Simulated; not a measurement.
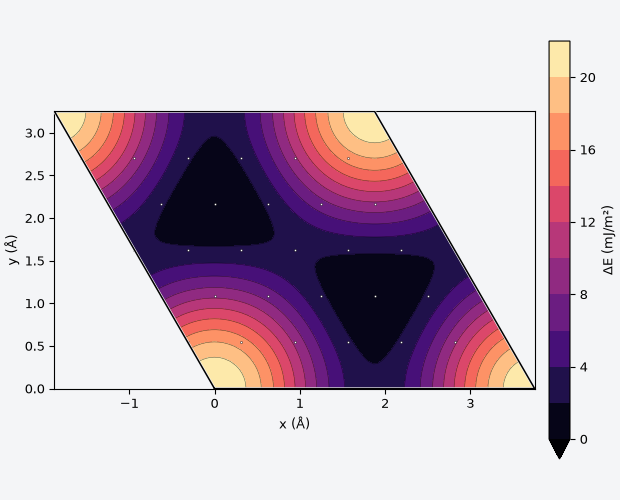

A bilayer of two ZrSe₂ sheets (1T type), the upper one turned by 180 degrees about the normal (6 atoms in the cell). 
- The upper layer of a bilayer is slid over the lower one; relaxed at each slide: nothing; the origin of the map has Se4 above Se3; the distance between the facing planes is held at 3.71 Å.
- Places are given modulo a cell vector. The map is drawn in real space over the plane of the slide.
- The scan uses a 6 × 6 grid; 7 points were computed and 29 follow by symmetry.
- Energies: mJ/m², counted from the lowest grid point.
- At a held distance the lowest stacking need not be the one that binds best once the distance relaxes.
- Computed with an electronic-structure code, DFT PBE+D3(BJ), scalar-relativistic, plane waves, PAW. Settings: cutoff 420 eV, k-mesh 9×9×1, gaussian smearing 0.05 eV, no spin polarisation.

Drawn: filled contours, dots at the grid points, the outline of one cell of the plane. Between grid points the surface is interpolated.

The lowest grid point is at (2/6, 4/6) of the cell vectors; the map holds 2 wells of about this depth. The highest grid point, (0/6, 0/6) of the cell vectors, lies 21.8 mJ/m² above the lowest. On the interpolated surface the easiest way out of the lowest well to a well of about the same depth near (4/6, 2/6) of the cell vectors passes a barrier of about 2.3 mJ/m². Facing atoms of the upper layer at the lowest point: Se above Se of a deeper plane, the Zr behind them above Se; at the highest: Se above Se, the Zr behind them above Zr.

The scan is repeated with another setting: the distance between the facing planes is held at 3.16 Å; all else is set up alike.

What does this change do to the map?

Answer. The lowest place stays at (2/6, 4/6) of the cell vectors. The span from the lowest to the highest grid point grows from 21.8 to 133.7 mJ/m². The easiest pass out of the lowest well goes from about 2.3 to about 13 mJ/m² on the interpolated surfaces. Closer layers feel more of the short-range repulsion between facing atoms, which depends on the stacking. In the new map: facing atoms of the upper layer at the lowest point: Se above Se of a deeper plane, the Zr behind them above Se; at the highest: Se above Se, the Zr behind them above Zr.

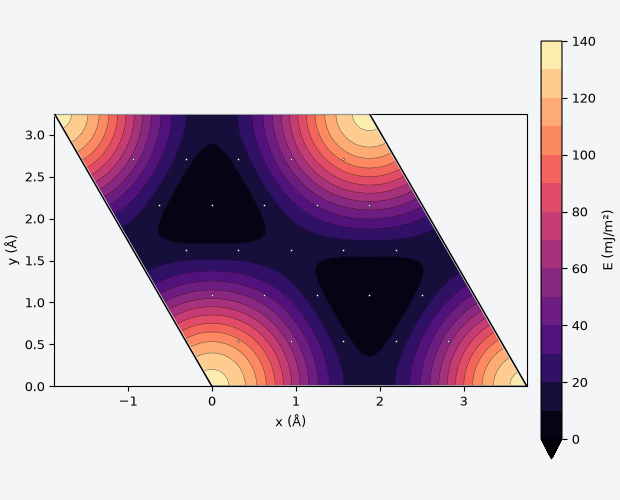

The map after the change, on a colour scale of its own. The picture shows filled contours, dots at the grid points, the outline of one cell of the plane. Between grid points the surface is interpolated.

PAW datasets: the set soft_1.

Of two timed runs behind this (inputs of 6 atoms), the shorter took 6 min of wall time and the longer 14 min, on 1 to 2 threads of AMD EPYC 7571 or Intel Xeon at 2.5 GHz (Skylake/Cascade Lake). Launch command of the longer: `dft run input.yaml --threads 1 --pin off --max-ram 3072MiB --backend cpu --events-out ev --progress --plain --runs-dir out`. The hosts were shared, and the program was a development build.
